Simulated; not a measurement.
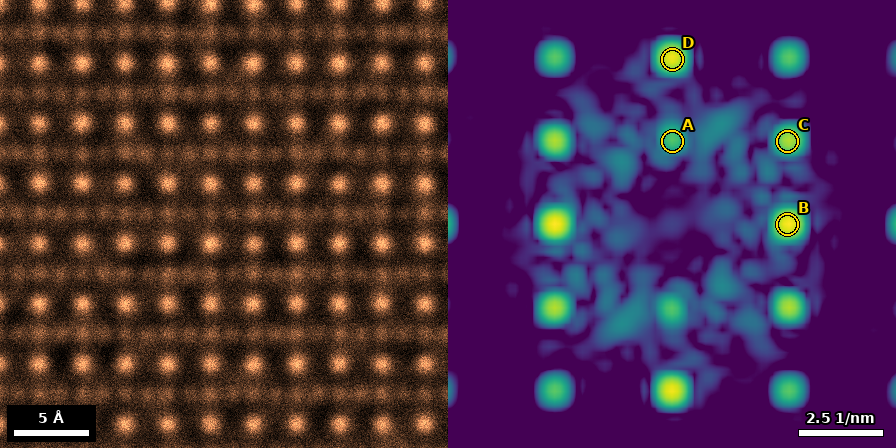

iDPC-like image of BaTiO$_{3}$ (Amm2, No. 38) along [001]. Simulated as the projected potential of neutral atoms (B = 0.3 Å²) blurred by a 0.77 Å probe, the thin-sample limit of integrated differential phase contrast. Shot noise and the speckle of an amorphous layer were added. Structure: the end point of a relaxation (final pressure about -2.9 GPa) with DFT, PAW plane waves, r2scan.

The right panel is the modulus of the image's Fourier transform on a logarithmic scale.

a = 4.028 Å, b = 5.735 Å, c = 5.752 Å, α = 90.00°, β = 90.00°, γ = 90.00°

Index the marked spots and give their plane spacings (the zone axis points at the viewer; indices equivalent by symmetry, or all signs reversed, are as good).

A: (-1 0 0), d = 4.03 Å; B: (020), d = 2.87 Å; C: (-1 2 0), d = 2.34 Å; D: (-2 0 0), d = 2.01 Å. A and B enclose 90°, and every spot obeys the zone law hu + kv + lw = 0 for [001].

Run time: the run behind this (10 atoms in its input) took 2.8 min of wall time on 2 threads of Arm Neoverse V1, with a peak memory of 0.81 GiB. The host was shared, and the program was a development build.
